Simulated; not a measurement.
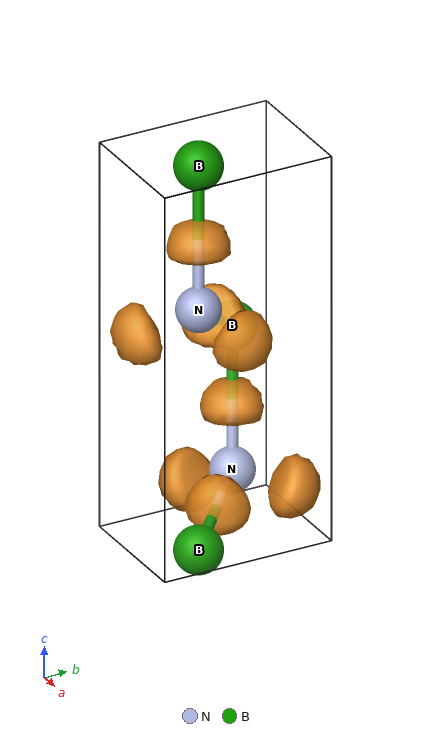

*BN. Isosurface of the electron localisation function at 0.85 (orange), seen slightly off an axis. Only the valence region is drawn (cores and ρ < 0.01 e/Å³ removed). Sticks mark near contacts.*

Space group P6₃mc; a structure from a database of computed crystals, not necessarily the ambient phase.

Theory: Kohn-Sham DFT of a periodic cell, PBE, built-in PAW.

Input file:

```
crystal:
  lattice:
    - [2.5539396017, 0.0, 0.0]
    - [-1.2769698009, 2.2117765748, 0.0]
    - [0.0, 0.0, 4.226855]
  atoms:
    - { symbol: "N", position: [0.3333333333, 0.6666666667, 0.125276] }
    - { symbol: "N", position: [0.6666666667, 0.3333333333, 0.625276] }
    - { symbol: B, position: [0.3333333333, 0.6666666667, 0.499724] }
    - { symbol: B, position: [0.6666666667, 0.3333333333, 0.999724] }
hamiltonian:
  xc: pbe
  pseudopotentials: { kind: paw }
kpoints:
  mp_grid: { grid: [12, 12, 6] }
scf:
  occupations: { method: gaussian, width: 0.016 }
output:
  forces: true
  stress: true
  eigenvalues: true
  write_density: true
  write_potential: true
  elf: true
  volumetric_format: npy
```

Command:

```sh
dft run input.yaml --threads 2 --pin off --max-ram 5632MiB --backend cpu --events-out ev --progress --plain --runs-dir out
```

Below, planes, directions and counts refer to the conventional cell (a = 2.55 Å, b = 2.55 Å, c = 4.23 Å, α = 90.00°, β = 90.00°, γ = 120.00°).

### Where are the electrons localised?

At this value the surface marks out eight regions between bonded B–N atoms (shared pairs), counted in one cell of 4 atoms. Any copies at cell faces, edges or corners count once. Profiles from the grid: B–N (1.57 Å): the ELF peaks at about 0.95 between the atoms: a shared but strongly polarised pair.
